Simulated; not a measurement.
The structure in question:

```
Ca Cl F
1.0
     3.87715    0.00000    0.00000
     0.00000    3.87715    0.00000
     0.00000    0.00000    6.79098
Ca Cl F
2 2 2
Direct
  0.00000 0.50000 0.80307
  0.50000 0.00000 0.19693
  0.50000 0.00000 0.64223
  0.00000 0.50000 0.35777
  0.50000 0.50000 0.00000
  0.00000 0.00000 0.00000
```

Q: What crystal do these data define?

A: Its composition is CaClF. Space group: P4/nmm (No. 129). Lattice: primitive tetragonal. Prototype: PbFCl type. With Z = 2, the cell contains 2 Ca, 2 Cl, 2 F. Ca is coordinated by five Cl and four F (2.95 to 3.02 Å to Cl, 2.36 Å to F). Cl is linked to five Ca at 2.95 to 3.02 Å. Around each F lie four Ca in a tetrahedral arrangement at 2.36 Å. The bonds build a three-dimensional framework.

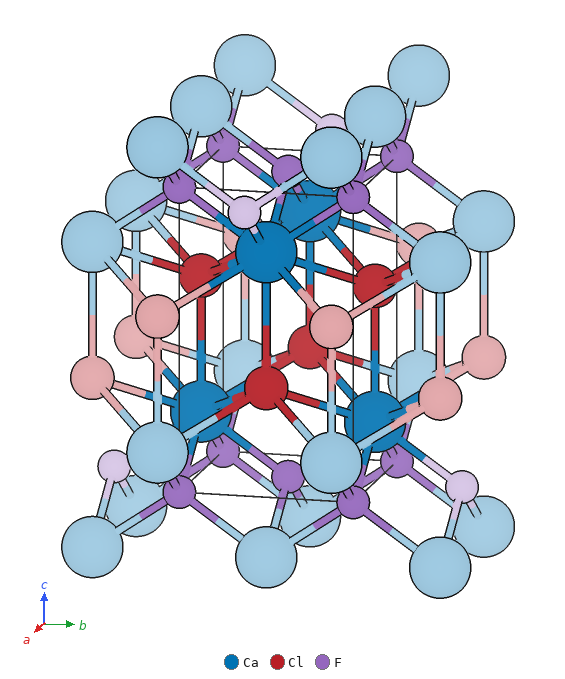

The figure gives a ball-and-stick picture of the atoms, viewed slightly off an axis. The frame is the conventional unit cell; atoms at its boundary are shown with their periodic copies. Atoms of adjacent cells appear where they bond to atoms in the box, in fainter colours.

Provenance: a structure listed in the Materials Project. Relaxation method: unnamed code, DFT PBE+D3(BJ), scalar-relativistic, plane waves, PAW.

The PBE+D3(BJ) cell relaxation behind this (6 atoms in its input) took 47 s of wall time on one thread of AMD EPYC 7R43 (Zen 3), with a peak memory of 0.45 GiB. Launch command: `dft run input.yaml --threads 1 --pin off --max-ram 2048MiB --backend cpu --events-out ev --progress --plain --runs-dir out`. The host was shared, so the time is rough. The program was a development build.
